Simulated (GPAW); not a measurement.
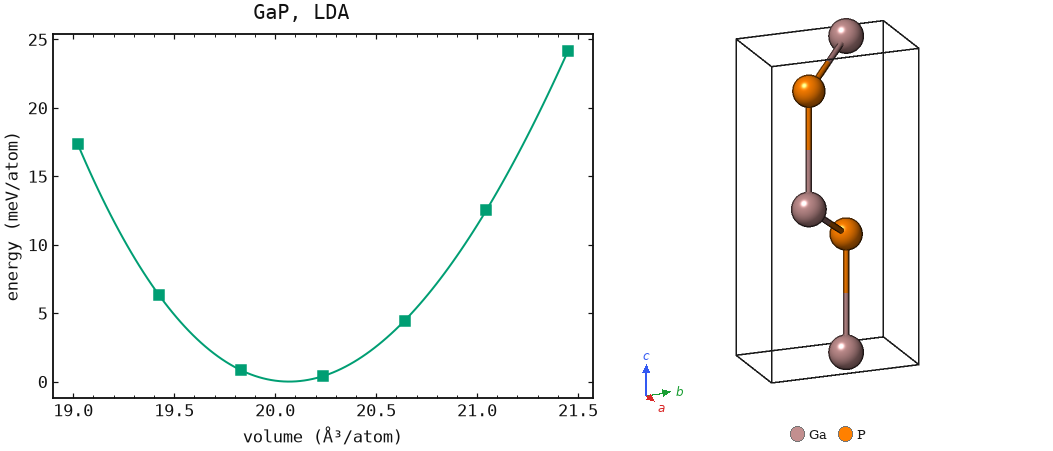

The figure shows the energy against volume for GaP, space group P6_3mc (No. 186). The conventional cell is drawn beside the plot.

Structure:
```xyz
4
Lattice="3.8417 0.0000 0.0000 -1.9209 3.3270 0.0000 0.0000 0.0000 6.3329" Properties=species:S:1:pos:R:3 pbc="T T T"
Ga    0.0000    2.2180    0.0003
Ga    1.9209    1.1090    3.1668
P     0.0000    2.2180    2.3682
P     1.9209    1.1090    5.5346
```

How it was computed, with GPAW 26.7.0: PAW DFT in plane waves, on a grid or in atomic orbitals, no spin polarisation; energies at scaled volumes of the given cell, shape and fractions fixed, counted from the fit's minimum, third-order Birch-Murnaghan fit. Level: LDA.

k mesh 6×6×3; occupations Fermi–Dirac; smearing width 0.05 eV; potentials PAW data sets made by gpaw setup for the functional; wave cutoff 600 eV; program settings basis pw.

This calculation gives: equilibrium volume 20.07 Å³/atom and bulk modulus 92.2 GPa.

Now Ga is replaced by In on all its sites, which gives InP in the same structure. The second calculation uses k mesh 5×5×3. How do these quantities change?

The equilibrium volume rises from 20.07 to 24.64 Å³/atom (+23 %) and the bulk modulus falls from 92.2 to 72.4 GPa (−21 %).

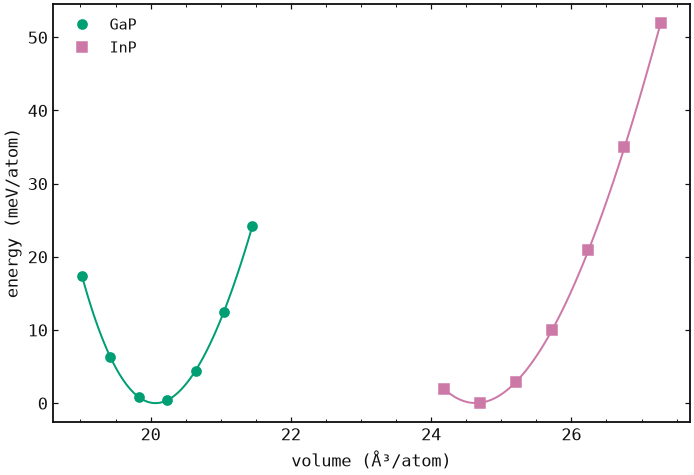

The two results together.

For both, limits of the calculation: the atomic fractions, and in a volume scan the shape, are frozen while scaling, which makes layered, chain and framework solids too stiff.

V0 and the bulk modulus come from third-order Birch–Murnaghan fits.

Of two timed runs behind this (LDA equation of state; inputs of 4 atoms), the shorter took 87 s of wall time and the longer 2.1 min, on one thread of Arm Neoverse V2. The hosts were shared with other jobs, which can slow a run.
